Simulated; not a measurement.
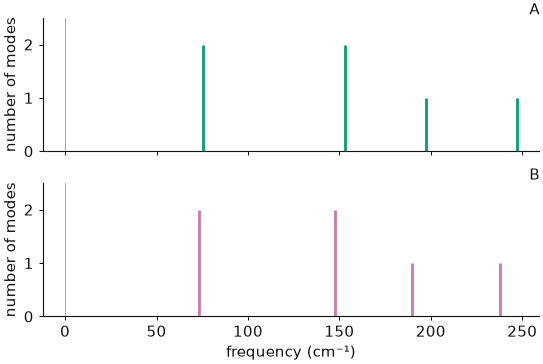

The figure compares two calculations of the zone-centre optical phonon frequencies (the three acoustic modes are left out). The first is for Ga₂Cu, space group P4/mmm (No. 123).

Starting cell:
```xyz
3
Lattice="2.7722 0.0000 0.0000 0.0000 2.7722 0.0000 0.0000 0.0000 5.6679" Properties=species:S:1:pos:R:3 pbc="T T T"
Ga    1.3861    1.3861    1.6050
Ga    1.3861    1.3861    4.0629
Cu    0.0000    0.0000    0.0000
```

Method: harmonic phonon frequencies at the zone centre with atoms at rest in the given cell, without the long-range term of polar modes, the three translations left out, imaginary frequencies are negative; plane waves with PAW datasets, Γ-centred k mesh. Level: LDA, no spin polarisation.

- wave cutoff: 420 eV
- k mesh: 16×16×8
- occupations: Fermi–Dirac
- smearing width: 0.15 eV
- pressure: 0 GPa
- phonon method: linear response

In the second, the cell is expanded by 2.0 % in volume, to 14.81 Å³/atom, with its shape relaxed.

**Which of A and B is the second calculation, and what did the change do?**

B. The highest mode falls from 247.0 to 238.0 cm⁻¹ (−3.6 %) and the lowest optical mode falls from 75.2 to 73.3 cm⁻¹ (−2.5 %). The shift of the highest mode amounts to a Grüneisen parameter of 1.87.

For both, limits of the calculation: metal sensitive to the k mesh.

Of two timed runs behind this (LDA phonon), the shorter took 4.3 min of wall time and the longer 4.9 min, on one thread of Arm Neoverse V1. Launch command: `dft run input.yaml --threads 1 --pin off --max-ram 3072MiB --backend cpu --events-out ev --progress --plain --runs-dir out`. The hosts were shared, so the times are rough. The program was a development build.
